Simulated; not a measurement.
Structure data:

Space group Fm-3m (No. 225). a = 3.743 Å, b = 3.743 Å, c = 3.743 Å, α = 90.00°, β = 90.00°, γ = 90.00°
```tsv
atom	site	symmetry	x	y	z
Rh	4a	m-3m	0.0000	0.0000	0.0000
```

### Before looking at a picture, describe the arrangement of atoms.

The element is rhodium. The lattice is face-centred cubic and the space group Fm-3m (No. 225). The structure type is face-centred cubic (Cu type). The cell holds four atoms. Rh bonds to twelve Rh in a cuboctahedral arrangement at 2.65 Å. The bonds build a three-dimensional framework.

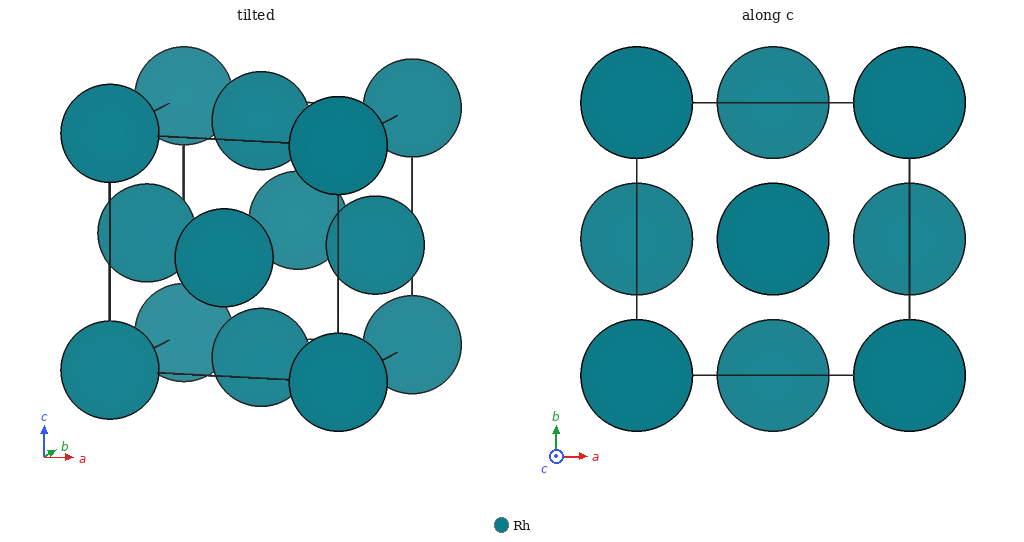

Structure drawing (spheres-only), viewed slightly off an axis and along the c axis. The edges of the conventional unit cell are marked.

The model was built from a structure as deposited in the Crystallography Open Database. The cell was then strained or its atoms displaced on purpose. It went into a calculation with the program.

At this level of theory the cell isn't at rest (compressed, at 22 GPa), so its distances can differ from those at equilibrium, the more so the softer the solid.

Cost: the PBE elastic-constant run behind this took 38 s (wall time) on one thread of Intel Xeon 6975P-C (Granite Rapids), with a peak memory of 0.5 GiB. The host was shared, so the time is rough. The program was a development build.
